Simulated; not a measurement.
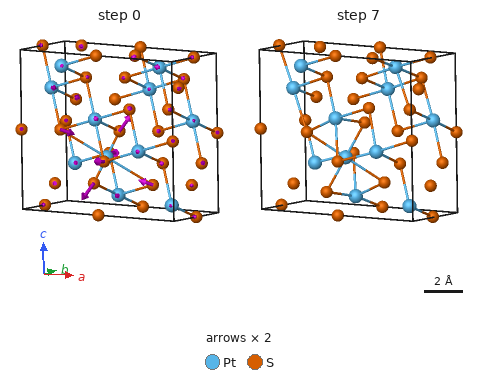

The structure of a defect cell of composition Pt$_{11}$S$_{24}$ (started half-way along a vacancy jump, in the symmetry of that start) before (left) and after (right) a relaxation, at one scale. The purple arrows give the displacements, magnified 2 times.

Style: ball-and-stick. Shown: the cell of the calculation (origin shifted), from a free direction.

Level of theory: DFT PBE+D3(BJ), scalar-relativistic, plane waves, PAW.

The input:
```yaml
crystal:
  lattice:
    - [7.166616675, 0.0, 4.662274322]
    - [-3.5833083375, 6.2064720997, 4.662274322]
    - [-3.5833083375, -6.2064720997, 4.662274322]
  atoms:
    - { symbol: Pt, position: [1.0, 0.5, 0.5] }
    - { symbol: Pt, position: [0.3333333333, 0.8333333333, 0.8333333333] }
    - { symbol: Pt, position: [0.3333333333, 1.0833333333, 0.5833333333] }
    - { symbol: Pt, position: [0.8333333333, 0.3333333333, 0.8333333333] }
    - { symbol: Pt, position: [1.0, 0.0, 1.0] }
    - { symbol: Pt, position: [0.3333333333, 0.3333333333, 0.3333333333] }
    - { symbol: Pt, position: [0.6666666667, 0.6666666667, 0.6666666667] }
    - { symbol: Pt, position: [0.1666666667, 0.6666666667, 0.1666666667] }
    - { symbol: Pt, position: [0.6666666667, 0.1666666667, 0.1666666667] }
    - { symbol: Pt, position: [0.5, 0.5, 0.0] }
    - { symbol: Pt, position: [0.8333333333, 0.8333333333, 0.3333333333] }
    - { symbol: S, position: [0.2529172476, 0.4195839143, 0.586250581] }
    - { symbol: S, position: [0.086250581, 0.7529172476, 0.4195839143] }
    - { symbol: S, position: [0.4195839143, 0.086250581, 0.7529172476] }
    - { symbol: S, position: [0.586250581, 0.2529172476, 0.4195839143] }
    - { symbol: S, position: [0.9195839143, 0.586250581, 0.7529172476] }
    - { symbol: S, position: [0.086250581, 0.2529172476, 0.9195839143] }
    - { symbol: S, position: [0.4195839143, 0.586250581, 0.2529172476] }
    - { symbol: S, position: [0.7529172476, 0.9195839143, 0.586250581] }
    - { symbol: S, position: [0.2529172476, 0.9195839143, 0.086250581] }
    - { symbol: S, position: [0.7529172476, 0.4195839143, 0.086250581] }
    - { symbol: S, position: [0.586250581, 0.7529172476, 0.9195839143] }
    - { symbol: S, position: [0.9195839143, 0.086250581, 0.2529172476] }
    - { symbol: S, position: [0.5804160857, 0.413749419, 0.7470827524] }
    - { symbol: S, position: [0.413749419, 0.7470827524, 0.5804160857] }
    - { symbol: S, position: [0.7470827524, 0.0804160857, 0.913749419] }
    - { symbol: S, position: [0.913749419, 0.2470827524, 0.5804160857] }
    - { symbol: S, position: [0.2470827524, 0.5804160857, 0.913749419] }
    - { symbol: S, position: [0.413749419, 0.2470827524, 0.0804160857] }
    - { symbol: S, position: [0.7470827524, 0.5804160857, 0.413749419] }
    - { symbol: S, position: [0.0804160857, 0.913749419, 0.7470827524] }
    - { symbol: S, position: [0.5804160857, 0.913749419, 0.2470827524] }
    - { symbol: S, position: [0.0804160857, 0.413749419, 0.2470827524] }
    - { symbol: S, position: [0.913749419, 0.7470827524, 0.0804160857] }
    - { symbol: S, position: [0.2470827524, 0.0804160857, 0.413749419] }
basis:
  ecutwfc: 420
kpoints:
  mp_grid: { grid: [3, 3, 3] }
hamiltonian:
  xc: pbe
  dispersion: d3bj
scf:
  occupations: { method: gaussian, width: 0.1 }
output:
  forces: true
  stress: true
  eigenvalues: true
  write_density: true
  write_potential: true
  elf: true
  volumetric_format: npy
relax:
  adjacent_minimum: "off"
  f_tol: 0.02
  max_steps: 60
  escape_saddle: false
```

Run as
```bash
dft run input.yaml --threads 4 --pin off --max-ram 2560MiB --backend cpu --events-out ev --progress --plain --runs-dir out
```

**What changed between the two?**

The run was cut off at its time limit before the relaxation converged, so the last structure is only a point on the way. The largest moves, 0.61 Å, are those of S14 and S35. S14 goes roughly along [2 0 3]. By element the largest moves are S 0.61 Å, Pt 0.17 Å. The lattice vectors keep their values. Near-neighbour distances that change, for instance: S12–S25 3.056 → 2.163 Å, Pt3–S14 1.589 → 2.191 Å, Pt3–S15 2.991 → 2.565 Å, S14–S26 3.056 → 2.655 Å. New near contacts form: S12–S25 (3.06 → 2.16 Å). Among the angles between lasting bonds that change: S12–Pt6–S35 83.1° → 99.8°, Pt3–S35–Pt6 100.4° → 88.9°, Pt2–S31–Pt3 69.4° → 80.6°. After 7 geometry steps the energy has fallen by 20.459 eV per cell of the calculation. Largest force component: 38 eV/Å at the start, 0.11 eV/Å at the end.

Cost: the PBE+D3(BJ) relaxation behind this (35 atoms in its input) was stopped at its time limit after 7.9 min of wall time on 4 threads of Intel Xeon at 2.3 GHz, with a peak memory of 1.9 GiB. The host was shared, so the time is rough. The program was a development build.
